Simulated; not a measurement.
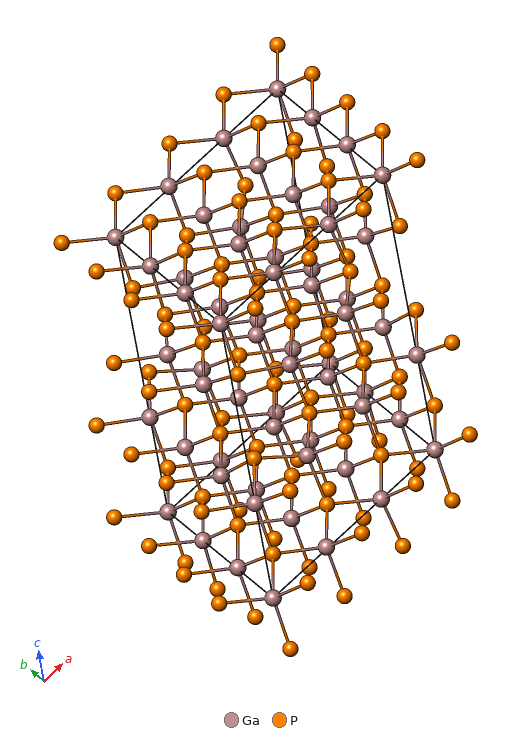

The figure gives a ball-and-stick picture of the atoms, viewed slightly off an axis. The simulation cell is outlined; an atom on or near a face, edge or corner is repeated at each equivalent position. Some neighbours outside the box are added.

Lattice: a = 11.562 Å, b = 11.562 Å, c = 11.562 Å, α = 60.00°, β = 60.00°, γ = 60.00°.

Bonds are drawn for Ga–P up to 2.98 Å (cut-off distances).

The composition is Ga26P27.

> What surrounds each Ga atom?

Four P in a tetrahedral arrangement at about 2.4 Å.

> Describe the connectivity.

The bonds build a three-dimensional framework.

The model was built from a structure as deposited in the Crystallography Open Database, repeated into a supercell with a point defect put in. The atoms were relaxed in a fixed cell with DFT, PBE, plane-wave PAW, scalar-relativistic.

Run time: the run behind this (53 atoms in its input) took 7.5 min on 4 threads of Intel Xeon Platinum 8488C (Sapphire Rapids), with a peak memory of 7.9 GiB. The host was shared with other jobs. The program was a development build.
